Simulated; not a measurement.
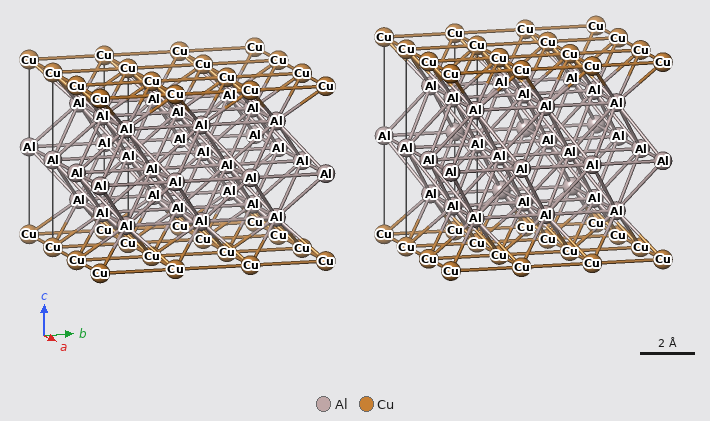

Two geometries of a crystal of Al3Cu (set up in P4/mmm), drawn at one scale. One is the start of a relaxation, the other its converged end. The picture is a ball-and-stick view of the cell of the calculation, repeated 3 × 3 × 1 with one cell outlined, seen slightly off an axis.

Theory: DFT PBEsol, scalar-relativistic, plane waves, PAW. (plane-wave cutoff 420 eV; k-point mesh 4 × 4 × 2; occupations gaussian; smearing width 0.1 eV; no spin polarisation; cell and atoms relaxed; force threshold 0.01 eV/Å; at most 60 steps)

> Which of the two is the end point?

The left one is the relaxed one. Case: relaxed kmesh: [4, 4, 2] Gamma-centred. The largest moves relative to the cell, 0.011 Å, are those of Al atoms. Cu stays in place. The volume changes by +0.4 %, with a = b 2.778 → 2.958 Å (+6.4 %), c 7.513 → 6.659 Å (−11.4 %). Among the contacts that change: Al–Al 2.778 → 2.958 Å, Cu–Cu 2.778 → 2.958 Å, Al–Al 2.845 → 2.782 Å, Al–Cu 2.597 → 2.570 Å. The space group stays P4/mmm (No. 123). The energy falls by 44.0 meV per atom in 8 accepted moves (10 points after the start). Largest force component: 0.29 eV/Å at the start, 0.002 eV/Å at the end. Pressure: 0.94 GPa at the start and 0.01 GPa at the end. The SCF was repeated twice at an unchanged geometry on a basis and grid sized afresh for the cell, which shifted the energy by 1.0 meV per atom at most. Cost: 13 s on 1 thread of Oxide Virtual Turin-like Processor (Zen 5), on a shared host, peak memory 0.36 GiB.

Limits of the set-up: the k-point mesh may be coarse for a cell with partly filled bands.
